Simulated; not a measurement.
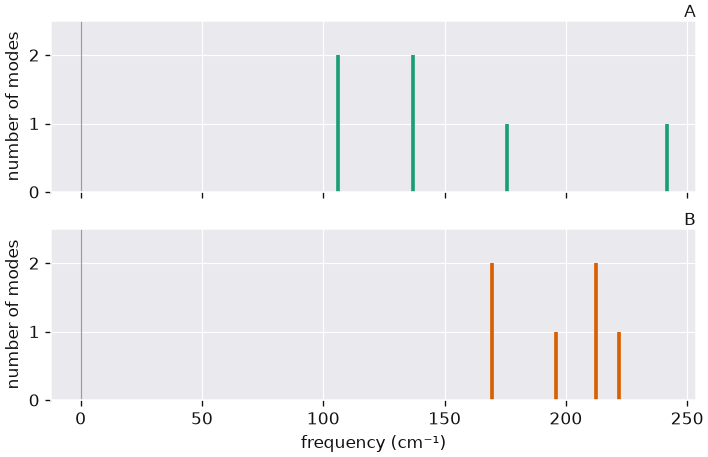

The figure compares two calculations of the zone-centre optical phonon frequencies (the three acoustic modes are left out). The first is for SnSe₂, space group P-3m1 (No. 164).

Cell as given: a = 3.872 Å, b = 3.872 Å, c = 7.012 Å, α = 90.00°, β = 90.00°, γ = 120.00°; 3 atoms.

Computed with an electronic-structure code: harmonic phonon frequencies at the zone centre with atoms at rest in the given cell, without the long-range term of polar modes, the three translations left out, imaginary frequencies are negative; plane waves with PAW datasets, Γ-centred k mesh. Level: PBE, no spin polarisation.

- wave cutoff: 420 eV
- k mesh: 12×12×4
- occupations: fixed
- pressure: 0 GPa
- phonon method: linear response

In the second, Sn is replaced by Pt on all its sites, which gives PtSe₂ in the same structure (cell of 26.44 Å³/atom against 30.34).

Which of A and B is the second calculation, and what did the change do?

Answer. B. The highest mode falls from 241.6 to 222.1 cm⁻¹ (−8.1 %) and the lowest optical mode rises from 105.9 to 169.7 cm⁻¹ (+60 %).

For both, limits of the calculation: response not fully shown to be converged on the k mesh; weakly bound, no dispersion correction.

Of two timed runs behind this (PBE phonon), the shorter took 9.5 min of wall time and the longer 10 min, on one thread of AMD EPYC (Zen 3). Launch command: `dft run input.yaml --threads 1 --pin off --max-ram 3072MiB --backend cpu --events-out ev --progress --plain --runs-dir out`. The hosts were shared with other jobs. The program was a development build.
